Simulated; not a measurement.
The structure in question:

```cif
data_structure
_symmetry_space_group_name_H-M 'P 1'
_symmetry_Int_Tables_number 1
_cell_length_a 3.1800
_cell_length_b 5.7282
_cell_length_c 5.1660
_cell_angle_alpha 90.000
_cell_angle_beta 90.000
_cell_angle_gamma 90.000
_cell_volume 94.10
loop_
_atom_site_label
_atom_site_type_symbol
_atom_site_fract_x
_atom_site_fract_y
_atom_site_fract_z
_atom_site_occupancy
Ga1 Ga 0.00000 0.33333 0.00000 1
Ga2 Ga 0.50000 0.16667 0.50000 1
N1 N 0.00000 0.33333 0.37500 1
N2 N 0.50000 0.16667 0.87500 1
Ga3 Ga 0.50000 0.83333 0.00000 1
Ga4 Ga 0.00000 0.66667 0.50000 1
N3 N 0.50000 0.83333 0.37500 1
N4 N 0.00000 0.66667 0.87500 1
```

### What crystal do these data define?

The formula is GaN. Its lattice is base-centred orthorhombic, its space group Cmc2_1 (No. 36). Atoms per cell: 8 (4 Ga, 4 N). The Ga atoms are each bonded to four N in a tetrahedral arrangement at 1.94 to 2.02 Å. About every N there are four Ga in a tetrahedral arrangement at 1.94 to 2.02 Å. The bonds build a three-dimensional framework.

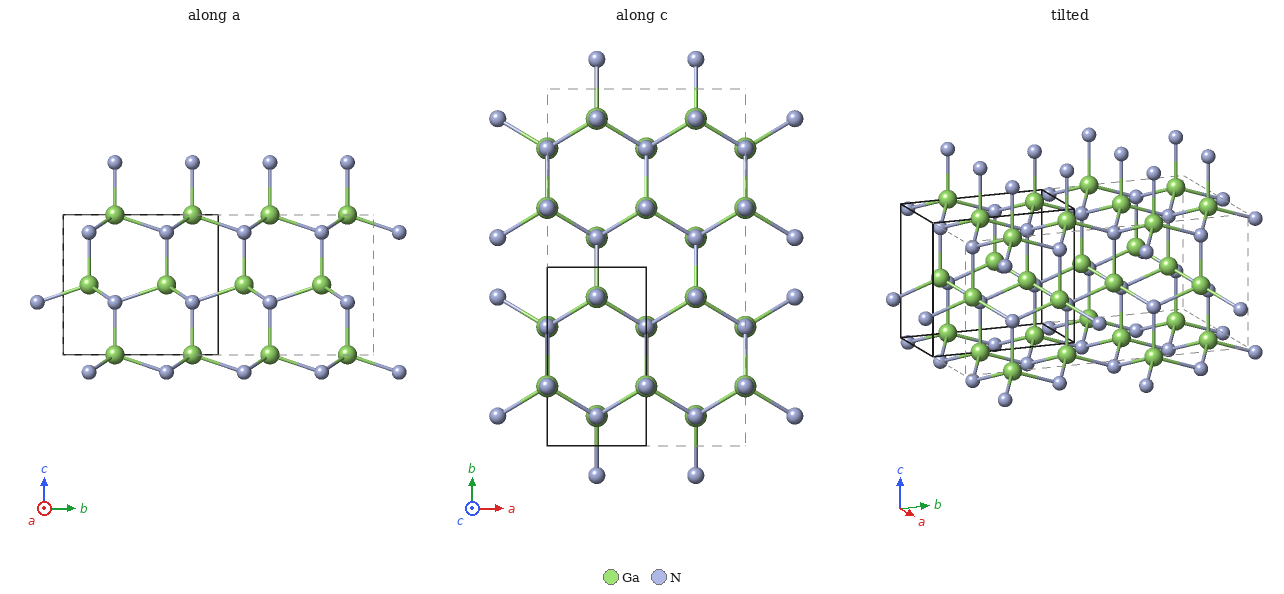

Ball-and-stick representation of a periodic structure, projected along the a axis, along the c axis and slightly off an axis. A block of 2×2×1 cells is shown, with one conventional unit cell in solid outline. Some neighbours outside the box are added.

It derives from a structure as deposited in the Crystallography Open Database. The cell was then strained or its atoms displaced on purpose. The program was used for an electronic-structure calculation on it.

Run time: the PBE single point behind this (4 atoms in its input) took 7.2 s of wall time on one thread of Intel Xeon 6975P-C (Granite Rapids), with a peak memory of 0.5 GiB. The command was `dft run input.yaml --threads 1 --pin off --max-ram 2560MiB --backend cpu --events-out ev --progress --plain --runs-dir out`. The host was shared, and the program was a development build.
